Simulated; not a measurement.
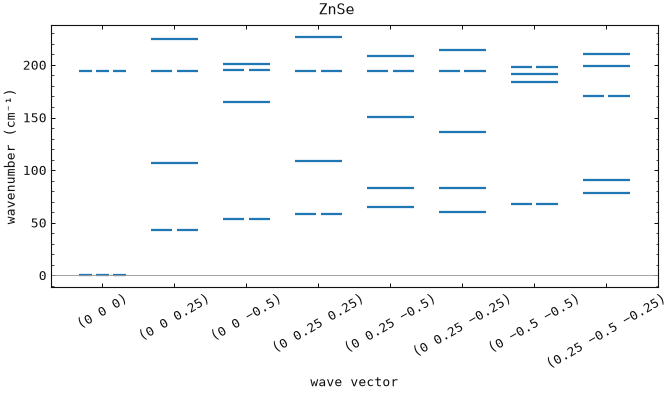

Plotted: phonon frequencies at several wave vectors (in fractions of the reciprocal vectors of the given cell) for ZnSe, space group F-43m (No. 216). Imaginary frequencies are drawn as negative.

Structure:
```yaml
crystal:
  lattice:
    - [0.00000, 2.86630, 2.86630]
    - [2.86630, 0.00000, 2.86630]
    - [2.86630, 2.86630, 0.00000]
  atoms:
    - { symbol: Zn, position: [0.00000, 0.00000, 0.00000] }
    - { symbol: Se, position: [0.25000, 0.25000, 0.25000] }
```

Calculation: harmonic phonon frequencies at the irreducible points of a q mesh with atoms at rest in the given cell, q in fractions of the reciprocal cell vectors, no long-range term at q = 0, imaginary frequencies are negative, the first points where there are many; plane waves with PAW datasets. Level: PBE, no spin polarisation.

- wave cutoff: 420 eV
- k mesh: 8×8×8
- occupations: fixed
- pressure: 0 GPa
- phonon method: linear response
- q mesh: 4×4×4

What do the frequencies say about stability?

No frequency is imaginary, so the structure is stable to these displacements at the wave vectors computed.

What is the highest frequency?

The highest mode among the wave vectors computed lies at 226.3 cm⁻¹, at (0 0.25 0.25) (at the zone centre itself the field of polar modes is left out).

Caveats: response not fully shown to be converged on the k mesh.

The computed values:

```tsv
at	frequency (cm⁻¹)
(0 0 0)	0.0
(0 0 0)	0.0
(0 0 0)	0.0
(0 0 0)	194.6
(0 0 0)	194.6
(0 0 0)	194.6
(0 0 0.25)	42.9
(0 0 0.25)	42.9
(0 0 0.25)	107.1
(0 0 0.25)	194.2
(0 0 0.25)	194.2
(0 0 0.25)	224.6
(0 0 -0.5)	53.8
(0 0 -0.5)	53.8
(0 0 -0.5)	165.2
(0 0 -0.5)	195.2
(0 0 -0.5)	195.2
(0 0 -0.5)	200.7
(0 0.25 0.25)	58.7
(0 0.25 0.25)	58.7
(0 0.25 0.25)	109.0
(0 0.25 0.25)	194.4
(0 0.25 0.25)	194.4
(0 0.25 0.25)	226.3
(0 0.25 -0.5)	65.3
(0 0.25 -0.5)	83.2
(0 0.25 -0.5)	150.7
(0 0.25 -0.5)	194.6
(0 0.25 -0.5)	195.6
(0 0.25 -0.5)	208.9
(0 0.25 -0.25)	59.8
(0 0.25 -0.25)	83.4
(0 0.25 -0.25)	136.0
(0 0.25 -0.25)	193.8
(0 0.25 -0.25)	194.2
(0 0.25 -0.25)	214.3
(0 -0.5 -0.5)	68.2
(0 -0.5 -0.5)	68.2
(0 -0.5 -0.5)	183.5
(0 -0.5 -0.5)	191.2
(0 -0.5 -0.5)	197.9
(0 -0.5 -0.5)	197.9
(0.25 -0.5 -0.25)	78.5
(0.25 -0.5 -0.25)	90.4
(0.25 -0.5 -0.25)	170.0
(0.25 -0.5 -0.25)	171.9
(0.25 -0.5 -0.25)	199.3
(0.25 -0.5 -0.25)	210.0
```

Time and hardware: the PBE phonon run behind this took 8.8 min of wall time on one thread of Arm Neoverse V1, with a peak memory of 1.2 GiB. Command: `dft run input.yaml --threads 1 --pin off --max-ram 2560MiB --backend cpu --events-out ev --progress --plain --runs-dir out`. The host was shared, and the program was a development build.
